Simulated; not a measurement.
AlN: several calculations on one system

**1. Relaxation**

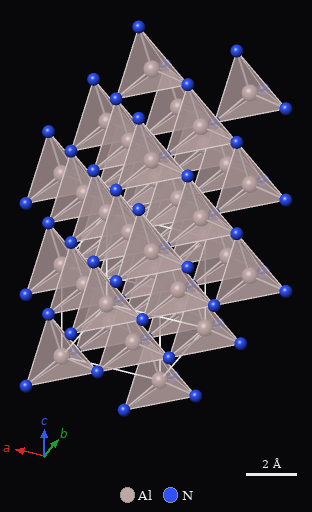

This is the input geometry for a relaxation of a crystal of AlN (set up in F-43m). A polyhedral model of the conventional cell (4 times the calculation's cell), repeated 1 × 2 × 2 with one cell outlined, seen from a free direction. Lengths and directions refer to the drawn axes.

Case: relaxed at 20 GPa.

All numbers below come from DFT LDA, scalar-relativistic, plane waves, PAW.

Input
```yaml
crystal:
  lattice:
    - [0.0, 2.171140687, 2.171140687]
    - [2.171140687, 0.0, 2.171140687]
    - [2.171140687, 2.171140687, 0.0]
  atoms:
    - { symbol: Al, position: [0.0, 0.0, 0.0] }
    - { symbol: "N", position: [0.75, 0.75, 0.75] }
basis:
  ecutwfc: 420
kpoints:
  mp_grid: { grid: [10, 10, 10] }
hamiltonian:
  xc: lda
scf:
  occupations: { method: fixed }
output:
  forces: true
  stress: true
  eigenvalues: true
relax:
  adjacent_minimum: "off"
  f_tol: 0.001
  max_steps: 60
  cell: { stress_tol: 0.02, p_target: 20.0 }
```

Command:
```bash
dft run input.yaml --threads 1 --pin off --max-ram 3072MiB --backend cpu --events-out ev --progress --plain --runs-dir out
```

What does the optimiser find from here?

Answer. After 5 accepted moves (7 points after the start) the energy has risen by 93.5 meV per cell of the calculation. With the target pressure of 20 GPa, the enthalpy E + pV changes by −0.106 eV per cell of the calculation. All forces vanish by symmetry, so only the cell relaxes. Pressure: 0.00 GPa at the start and 20.00 GPa at the end. At 2 points the geometry stayed and the basis and grid were re-selected for the new cell (energy shift of 4.5 meV per cell of the calculation at most each time). No atom moves by more than 0.005 Å relative to the cell. The volume changes by −7.8 %, with a = b = c 4.342 → 4.226 Å (−2.7 %). Among the contacts that change: Al1–N2 1.880 → 1.830 Å. The space group stays F-43m (No. 216).

History of the run:

| step | E − E(0), meV/atom | pressure, GPa | volume, Å³/atom | note |
| --- | --- | --- | --- | --- |
| 0 | 0.00 | 0.00 | 10.234 |  |
| 1 | 13.50 | 11.03 | 9.768 |  |
| 2 | 46.54 | 20.97 | 9.418 |  |
| 3 | 42.48 | 19.96 | 9.451 |  |
| 4 | 42.63 | 20.00 | 9.450 |  |
| 5 | 44.90 | 19.54 | 9.450 | same geometry, new basis |
| 6 | 46.73 | 20.01 | 9.435 |  |
| 7 | 46.74 | 20.00 | 9.435 | same geometry, new basis |

The end point in the same view:

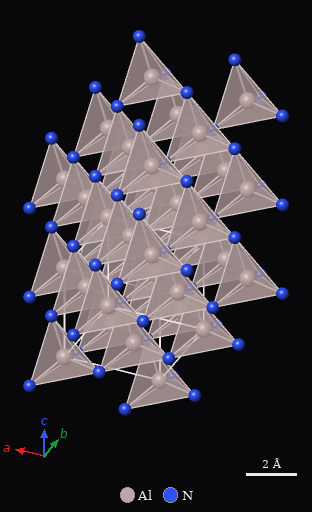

**2. Scan**

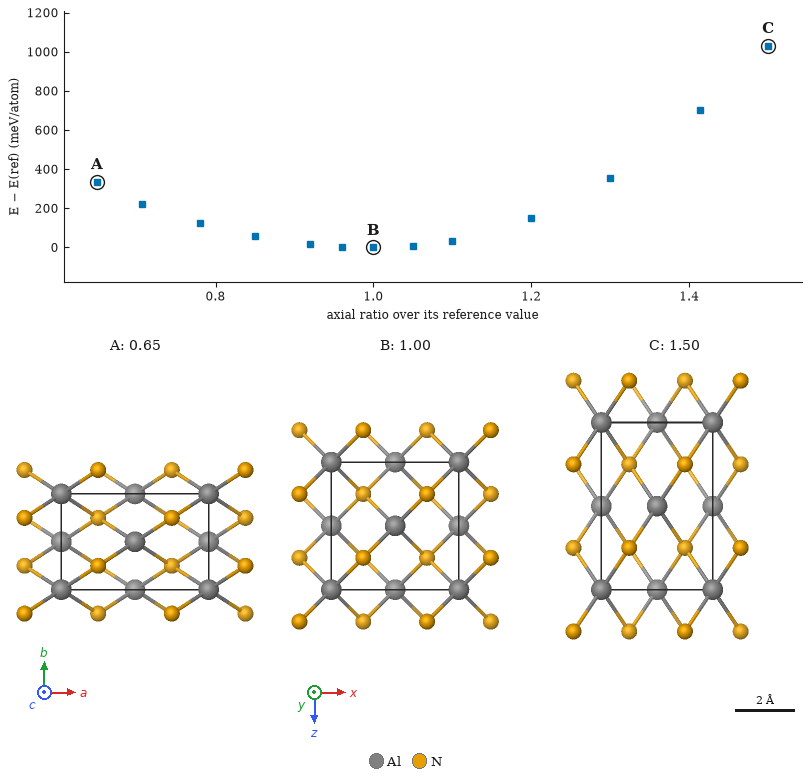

A scan of solid AlN (F-43m): the ratio of the cell's length along z to its lengths across, counted as 1 for the reference, is changed at fixed volume (a tetragonal or Bain path), with the atoms kept at their fractional coordinates. x, y and z are the Cartesian axes of the input. The lettered frames are marked on the plot. The picture is a ball-and-stick view of the conventional cell (4 times the calculation's cell), seen along the c axis. Lengths and directions refer to the drawn axes.

All numbers below come from DFT r2SCAN, scalar-relativistic, plane waves, PAW. (plane-wave cutoff 500 eV; k-point mesh 10 × 10 × 10; occupations gaussian; smearing width 0.05 eV; no spin polarisation). Energies (free energies at the smearing named) are counted from the cell as listed in its source, which wasn't relaxed.

Describe the profile.

Answer. The lowest computed point lies at the relative ratio 1.00 (0 meV/atom). The distortion takes the space group from F-43m to I-4m2. At the relative ratio 1.50 the cell of the drawing goes a 4.368 → 3.816 Å, b 4.368 → 5.724 Å, c 4.368 → 3.816 Å.

**3. Energy map**

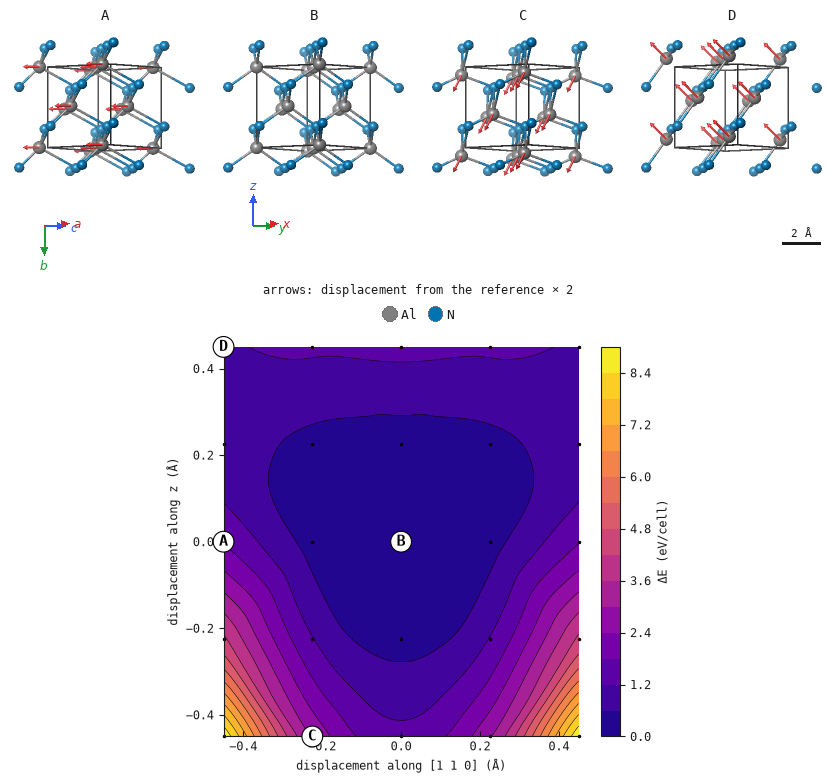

A scan of crystalline AlN (F-43m): the Al atom (one in each cell of 2 atoms) is moved over the plane of the Cartesian directions [1 1 0] and z, all else fixed. The map is interpolated between the computed points (dots). The lettered frames are marked on it. Style: ball-and-stick. Shown: the conventional cell (4 times the calculation's cell), nearly along the normal of the scanned plane. Red arrows: displacements from the reference. Lengths and directions refer to the drawn axes.

Theory: DFT r2SCAN, scalar-relativistic, plane waves, PAW. (plane-wave cutoff 500 eV; k-point mesh 10 × 10 × 10; occupations gaussian; smearing width 0.05 eV; no spin polarisation). Energies (free energies at the smearing named) are counted from the cell as listed in its source, which wasn't relaxed.

> Where is the lowest point of the map, and what else does it tell?

In pairs of (displacement along [1 1 0] (Å); displacement along z (Å)): the lowest computed point lies at (0.000, 0.000) (0.00 eV/cell), the highest at (−0.450, −0.450), (0.450, −0.450) (8.92 eV/cell). The frames lie at A (−0.450, 0.000): 1.76 eV/cell, B (0.000, 0.000): 0.00 eV/cell, C (−0.225, −0.450): 2.94 eV/cell, D (−0.450, 0.450): 1.15 eV/cell.

Wall times with 2 atoms in the input, where recorded: r2SCAN single point (26 runs), 6.4 to 29 s each; LDA cell relaxation, 18 s. They ran on one thread of AMD EPYC (Zen 3) or Intel Xeon at 2.5 GHz (Skylake/Cascade Lake). This isn't a like-for-like benchmark. The hosts were shared, so the times are rough. The program was a development build.
